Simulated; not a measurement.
Cell and atoms:

```xyz
2
Lattice="2.5769 0.0000 0.0000 -1.2885 2.2317 0.0000 0.0000 0.0000 5.7971" Properties=species:S:1:pos:R:3 pbc="T T T"
Al    1.2885    0.7439    4.3478
Al    0.0000    1.4878    1.4493
```

Describe what this structure looks like.

The element is aluminium. Space group: P6_3/mmc (No. 194). Lattice: primitive hexagonal. The cell holds two atoms. Al is surrounded by six Al at 2.58 Å. The contacts within bonding distance build Al layers parallel to (001).

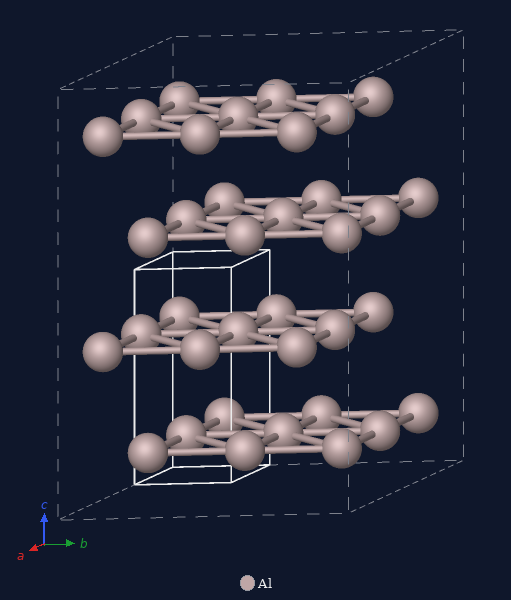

A ball-and-stick rendering, viewed slightly off an axis. One conventional unit cell is drawn solid; the view covers 3×3×2 cells.

The initial geometry was a structure listed in the Materials Project. The cell was then strained or its atoms displaced on purpose. It was run through an electronic-structure code as a DFT input.

At this level of theory the run's own cell isn't at rest (compressed, at 9 GPa), so its distances can differ from those at equilibrium, the more so the softer the solid.

A run of the PBEsol single point behind this (2 atoms in its input) took 3.9 s of wall time on one thread of Intel Xeon at 2.7 GHz, with a peak memory of 0.4 GiB. The host was shared, so the time is rough. The program was a development build.
